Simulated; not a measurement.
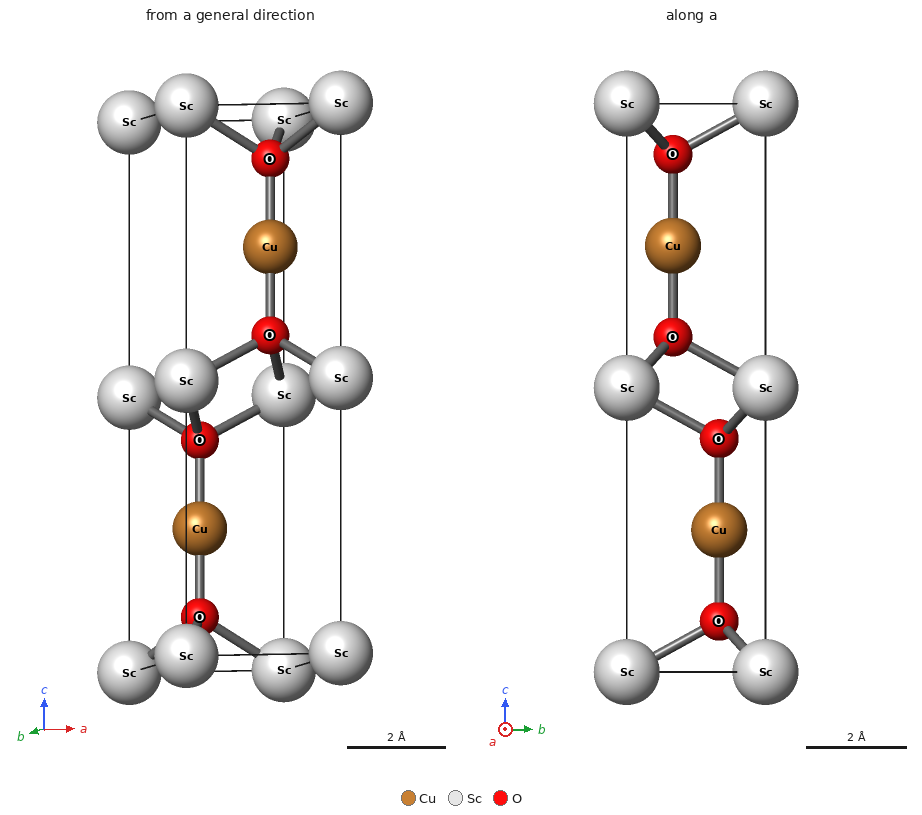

View from a general direction and along the a axis, drawn as a ball-and-stick model. The edges of the conventional unit cell are marked.

**Formula?**

ScCuO$_{2}$. The cell holds 2 Sc, 2 Cu, 4 O, counting shared atoms by their share.

**To which lattice type does it belong?**

Primitive hexagonal.

**What is the Hermann-Mauguin symbol of the space group?**

P6_3/mmc (No. 194), with Cu on 2c, Sc on 2a and O on 4f.

**Does the bonding give isolated units, chains, sheets or a framework?**

The bonds build a three-dimensional framework.

The structure comes from a measured structure from the Crystallography Open Database. Earlier steps of the study may have refined or changed the cell and positions. A calculation with the program used it as input.

Cost: the run behind this (8 atoms in its input) took 7.8 s (wall time) on 2 threads (processor not recorded). The program was a development build.
